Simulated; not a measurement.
System: LuAl2Ge2.

Space group P-3m1; the calculation finds a residual pressure of about 2 GPa at this fixed cell.

```xyz
5
Lattice="4.1600 0.0000 0.0000 -2.0800 3.6027 0.0000 0.0000 0.0000 6.6150" Properties=species:S:1:pos:R:3 pbc="T T T"
Lu    0.0000    0.0000    0.0000
Al    0.0000    2.4018    4.2435
Al    2.0800    1.2009    2.3715
Ge    0.0000    2.4018    1.6628
Ge    2.0800    1.2009    4.9522
```

These are results of DFT PBE, scalar-relativistic, plane waves, PAW, not measurements.

What makes up the frontier states of this crystal?

The calculation finds no gap at the Fermi level. The states at the Fermi level: Lu 5d (45 %), Al 3p (20 %) and Al 3s (15 %) by Löwdin projection on a minimal orbital set; in space Ge about 60 %, Lu about 25 % and Al about 20 %. The two measures disagree here: the projection uses a minimal set of atomic orbitals, while the spatial cells share out diffuse density by volume.

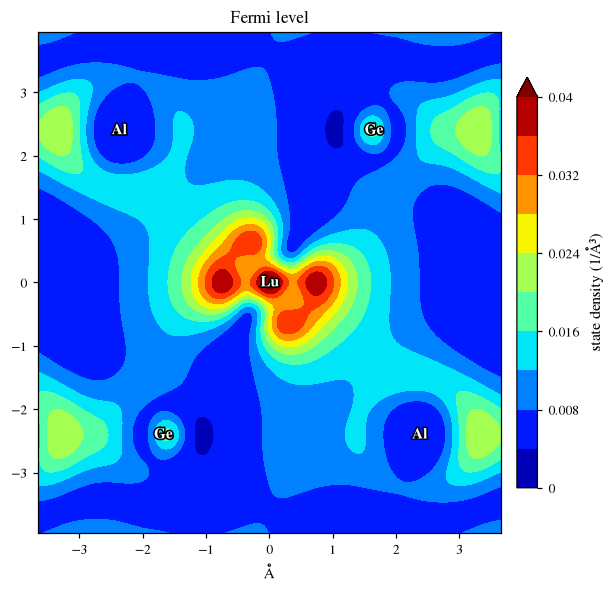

Computed densities of these states (window −0.25 to +0.25 eV about the Fermi level) on the (110) plane of the conventional cell.

In a PAW calculation such maps are meaningful between the atoms, not at the nuclei.

The run took 15 s on 2 threads of Arm Neoverse N1 (shared host), peak memory 0.48 GiB.
